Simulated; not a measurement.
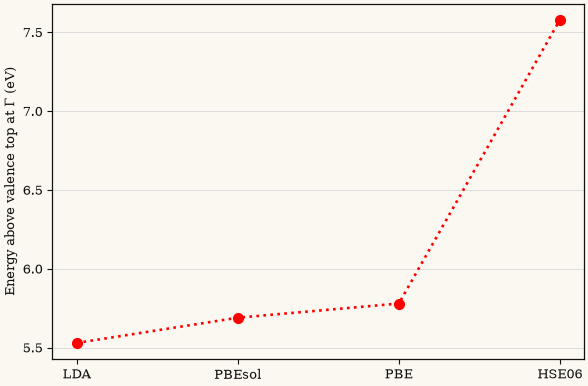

Lowest conduction level at Γ, counted from the valence-band top at Γ, by several methods on one cell of SiO2, space group Fddd (No. 70), 12 atoms in the primitive cell; a = 8.74 Å, b = 7.73 Å, c = 5.27 Å, α = 82.15°, β = 61.16°, γ = 36.69°. All runs are without spin-orbit coupling and carry no moments. The cell is at 5 GPa in PBE.

How do the methods rank at Γ?

Answer. From low to high: LDA 5.53, PBEsol 5.69, PBE 5.78, HSE06 7.58 eV.

| method | program | Γ (eV) |
| --- | --- | --- |
| LDA | unnamed code | 5.53 |
| PBEsol | unnamed code | 5.69 |
| PBE | unnamed code | 5.78 |
| HSE06 | unnamed code | 7.58 |

Settings. LDA: built-in PAW, 7×7×7 k mesh, 420 eV cutoff, Fermi-Dirac smearing of 0.05 eV. PBEsol: built-in PAW, 7×7×7 k mesh in the self-consistent step, 420 eV cutoff, Fermi-Dirac smearing of 0.05 eV. PBE: built-in PAW, 7×7×7 k mesh, 420 eV cutoff, Fermi-Dirac smearing of 0.05 eV. HSE06: built-in PAW, 4×4×4 k mesh, 420 eV cutoff, Fermi-Dirac smearing of 0.05 eV.

These are four of the 5 methods that were run on this cell. The usual form of SiO2 is α-quartz. LDA, PBEsol and HSE06: the PAW data sets were made with another functional. LDA, GGA and most meta-GGA functionals understate gaps.

Cost: 4 timed runs behind this (inputs of 12 atoms) needed 8.2 to 43 s of wall time each, on 2 to 4 threads of various AMD EPYC, Arm Neoverse and Intel Xeon processors, plus one NVIDIA H100 GPU for one of the runs. The hosts were shared, so the times are rough. The program was a development build.
